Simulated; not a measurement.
System: chalcopyrite-type ZnGeAs₂, space group I-42d, 8 atoms in the primitive cell.

Space group I-42d (No. 122). a = 5.670 Å, b = 5.670 Å, c = 11.150 Å, α = 90.00°, β = 90.00°, γ = 90.00°
```tsv
atom	site	symmetry	x	y	z
As	8d	.2.	0.2500	0.7640	0.3750
Ge	4b	-4..	0.5000	0.0000	0.2500
Zn	4a	-4..	0.0000	0.5000	0.2500
```

PBEsol, built-in PAW, no spin polarisation, no spin-orbit coupling, 7×7×7 k mesh, 420 eV cutoff, Fermi-Dirac smearing of 0.05 eV.

Predict the main features of the band structure. The path is Γ–X–Y–Σ–Γ–Z–Σ1–N–P–Y1–Z|X–P.

The bands leave a gap. The gap along this path is 0.27 eV and direct: both edges lie at Γ. The top valence level at Γ is a single band, not degenerate (spin aside). The next level lies only 0.07 eV lower. The top valence band spans 1.4 eV and the lowest conduction band 1.8 eV. The direct gaps are 2.26 eV at Y1, 0.27 eV at Γ and 2.63 eV at P.

Spin-orbit coupling is left out, which matters for As and Ge. The PAW data sets were made with another functional. LDA, GGA and most meta-GGA functionals understate gaps. In reduced coordinates of the cell that was run, X is (0.5, −0.5, 0), Y is (0.5, −0.5, 0.129), Σ is (0.315, −0.315, 0.315), Z is (0.5, 0.5, −0.5), Σ1 is (0.685, 0.315, −0.315), N is (0.5, 0, 0), P is (0.75, −0.25, −0.25) and Y1 is (0.871, 0.129, −0.5).

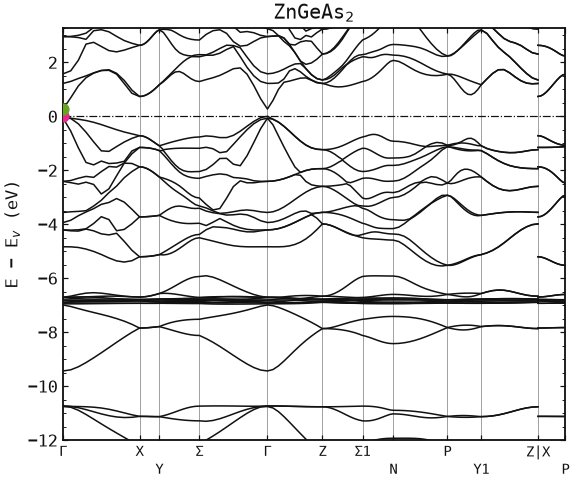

Band structure. Energies are counted from the top of the valence band.

Cost: the PBEsol band structure behind this (8 atoms in its input) took 81 s of wall time on 4 threads of Arm Neoverse V1, with a peak memory of 1.2 GiB. The command was `dft run input.yaml --threads 4 --pin off --max-ram 11264MiB --backend cpu --events-out ev --progress --plain --runs-dir out`. The host was shared with other jobs. The program was a development build.
